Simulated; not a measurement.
## Mending a single-point calculation on Th2SbN2

System: Th2SbN2 (5 atoms in the cell).
Method of run A: DFT, PBE, plane waves, PAW, no spin polarisation.

The structure derives from an entry of the Crystallography Open Database. The run did not end well. Text and figures count atoms from 1; the logs count them from 0 in places.

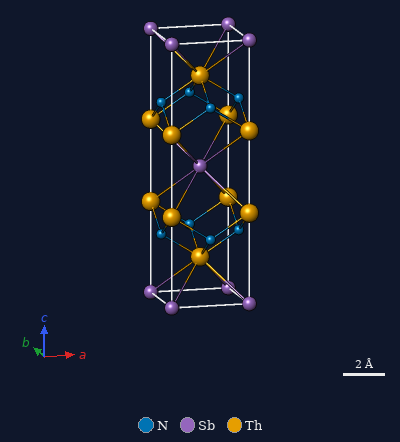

The structure as given in the input (ball-and-stick view of the cell 2 times as large as that of the calculation, set on its symmetry axes, seen slightly off an axis).

The input, run A:
```yaml
crystal:
  lattice:
    - [0.0, 4.012094, 0.0]
    - [4.012094, 0.0, 0.0]
    - [2.006047, 2.006047, -6.723156]
  atoms:
    - { symbol: "N", position: [0.25, 0.75, 0.5] }
    - { symbol: "N", position: [0.75, 0.25, 0.5] }
    - { symbol: Sb, position: [0.0, 0.0, 0.0] }
    - { symbol: Th, position: [0.344, 0.344, 0.312] }
    - { symbol: Th, position: [0.656, 0.656, 0.688] }
  symmetry: { tolerance: 0.0003 }
kpoints:
  mp_grid: { grid: [5, 5, 5], shift: [0, 0, 0] }
magnetization:
  spin_polarized: false
scf:
  occupations: { method: fermi_dirac }
  max_iter: 2
hamiltonian:
  pseudopotentials: { kind: paw }
  xc: pbe
basis:
  ecutwfc: 420
output:
  forces: true
  stress: true
  eigenvalues: true
```

Launched with:
```bash
dft run input.yaml --threads 1 --pin off --max-ram 2560MiB --backend cpu --events-out ev --progress --plain --runs-dir out
```

Hardware: 1 thread of Arm Neoverse N1, 60 GiB of memory available, shared host.

Output, shortened to warnings, some set-up lines, iterations and results (run A):
```
Error: did not converge after 2 iterations: dr2 = 2.89e-3 (threshold 1.00e-7), under the density mixer `msr1`, which `scf.mixing.algorithm: auto` chose by the deck's other keys (type `scf.mixing.algorithm: msr1` to keep it); raise `scf.max_iter`, which need not help a stalled SCF, or adjust the mixing (`scf.mixing`) or, under a smearing, its width (`scf.occupations.width`, in either direction: …
Basis set: ecut = 420 eV, 2107 PW (Γ), exchange–correlation on 54×54×100 points (8 copies of the dense FFT grid, shifted against one another)
Symmetry: 16 space group operations
k-points: 18 of 125
Initial density: superposition of atomic densities (neutral atoms: chi_scale 0, normalization atom), corrected by the library's trained network
[...]
SCF iter   1: F=—  HF=-33727.196140 eV  |F-HF|=—  |Δ(HF+E_count)|=         —  Δρ=3.86e-3  dr2=1.06e-2  ethr=1.77e-3  ⟨swp⟩=6.8  Hψ=5756  notcnv=0
SCF iter   2: F=—  HF=-33727.201133 eV  |F-HF|=—  |Δ(HF+E_count)|=   4.99e-3  Δρ=2.22e-3  dr2=2.89e-3  ethr=2.16e-5  ⟨swp⟩=5.1  Hψ=3216  notcnv=0
Error: did not converge after 2 iterations: dr2 = 2.89e-3 (threshold 1.00e-7), under the density mixer `msr1`, which `scf.mixing.algorithm: auto` chose by the deck's other keys (type `scf.mixing.algorithm: msr1` to keep it); raise `scf.max_iter`, which need not help a stalled SCF, or adjust the …
```

What should be changed in this input?

The input was spoiled on purpose: too few SCF iterations. The cap is below what the field needs. The run did not converge: “did not converge after 2 iterations: dr2 = 2.89e-3 (threshold 1.00e-7), under the density mixer `msr1`, which `scf.mixing.algorithm: auto` chose by the deck's other keys (type `scf.mixing.algorithm: msr1` to keep it) …” Its last values aren't those of a finished run.

A run of the same system that converges differs from this input as follows (lines with − go, lines with + come):
```diff
-  max_iter: 2
```

Output, shortened to warnings, some set-up lines, iterations and results (run B):
```
Basis set: ecut = 420 eV, 2107 PW (Γ), exchange–correlation on 54×54×100 points (8 copies of the dense FFT grid, shifted against one another)
Symmetry: 16 space group operations
k-points: 18 of 125
Initial density: superposition of atomic densities (neutral atoms: chi_scale 0, normalization atom), corrected by the library's trained network
[...]
SCF iter   1: F=—  HF=-33727.196494 eV  |F-HF|=—  |Δ(HF+E_count)|=         —  Δρ=3.83e-3  dr2=1.02e-2  ethr=1.77e-3  ⟨swp⟩=5.4  Hψ=2410  notcnv=0
SCF iter   2: F=—  HF=-33727.201152 eV  |F-HF|=—  |Δ(HF+E_count)|=   4.66e-3  Δρ=2.23e-3  dr2=3.00e-3  ethr=2.09e-5  ⟨swp⟩=2.1  Hψ=1113  notcnv=0
SCF iter   3: F=—  HF=-33727.203461 eV  |F-HF|=—  |Δ(HF+E_count)|=   2.31e-3  Δρ=1.12e-3  dr2=1.80e-3  ethr=6.12e-6  ⟨swp⟩=2.2  Hψ=781  notcnv=0
SCF iter   4: F=—  HF=-33727.203527 eV  |F-HF|=—  |Δ(HF+E_count)|=   6.65e-5  Δρ=2.27e-4  dr2=4.38e-5  ethr=3.67e-6  ⟨swp⟩=2.0  Hψ=744  notcnv=0
SCF iter   5: F=—  HF=-33727.203547 eV  |F-HF|=—  |Δ(HF+E_count)|=   2.02e-5  Δρ=8.00e-5  dr2=7.25e-6  ethr=8.93e-8  ⟨swp⟩=2.0  Hψ=945  notcnv=0
SCF iter   6: F=—  HF=-33727.203549 eV  |F-HF|=—  |Δ(HF+E_count)|=   2.04e-6  Δρ=3.13e-5  dr2=1.20e-6  ethr=1.48e-8  ⟨swp⟩=2.1  Hψ=664  notcnv=0
SCF iter   7: F=—  HF=-33727.203549 eV  |F-HF|=—  |Δ(HF+E_count)|=   1.71e-7  Δρ=9.95e-6  dr2=1.03e-7  ethr=2.44e-9  ⟨swp⟩=2.0  Hψ=702  notcnv=0
SCF iter   8: F=-33727.203549 eV  HF=-33727.203549 eV  |F-HF|=2.33e-10  |Δ(HF+E_count)|=   2.20e-8  Δρ=7.66e-7  dr2=6.26e-10  ethr=2.04e-10  ⟨swp⟩=7.6  Hψ=2340  notcnv=0
SCF 1 converged in 8 iterations: F = -33727.203549 eV  dr2 = 6.26e-10
SCF converged after 8 iterations
Free energy (F): -33727.203549 eV
Harris-Foulkes:  -33727.203549 eV  (|F-HF|=2.33e-10)
Internal energy: -33727.138348 eV  (E = F + TS)
E sigma→0 (E₀):  -33727.170949 eV
Entropy (-TS):   -0.065202 eV (-13.040 meV/atom)
Fermi energy:    12.198688 eV
--- Per-component energies (eV) ---
  E_band       = -122.151363
  E_kinetic    = 921.770272
  E_local      = -2679.827161  (includes V_loc(G=0)·N_el)
  E_nonlocal   = 773.302803
  E_hartree    = 1048.062854
  E_xc         = -1037.497646
  E_vxc        = -605.604656  (∫ρ·V_xc dr)
  E_paw        = -28928.594853  (= ΣΔE_a)
  E_vpaw       = -627.919298  (= ΣTr[D̂ρ^β])
  E_aug_tail   = 0.000183  (compensation charges beyond the density's cutoff)
  E_ewald      = -3824.354799
  E_smearing   = -0.065202  (= −TS)
  E_closure    = -0.000000  (closes the sum)
  Σ components = -33727.203549   (vs F -33727.203549, Δ=0.00e0)
--- Forces (eV/Å), atoms counted from 1 ---
  atom   1  N      0.00000000     0.00000000    -0.00000000
  atom   2  N      0.00000000     0.00000000    -0.00000000
  atom   3  Sb    -0.00000000    -0.00000000     0.00000000
  atom   4  Th     0.00000000     0.00000000    -2.30922255
  atom   5  Th     0.00000000     0.00000000     2.30922255
  max |Σ_I F_I| component: 1.97e-30 eV/Å
--- Stress (GPa, compression-positive) ---
       -0.518399       0.000000       0.000000
        0.000000      -0.518399       0.000000
        0.000000       0.000000      -2.471588
  P = ⅓ Tr σ = -1.1695 GPa (-11.695 kbar)
```

The two runs side by side:

| quantity | run A | run B |
| --- | --- | --- |
| outcome | not converged | converged |
| free energy per atom (eV) | – | −6745.4407 |
| pressure (GPa) | – | −1.17 |
| volume per atom (Å³) | – | 21.64 |
| largest force (eV/Å) | – | 2.309 |
| SCF iterations | – | 8 |
| irreducible k-points | – | 18 |
| plane waves at Γ | – | 2107 |
| wall time (shared host) | 5.5 s | 8.4 s |

Notes on run B: Spin–orbit coupling is left out, which matters for Th. The cell holds an odd number of electrons but the run has no spin polarisation.
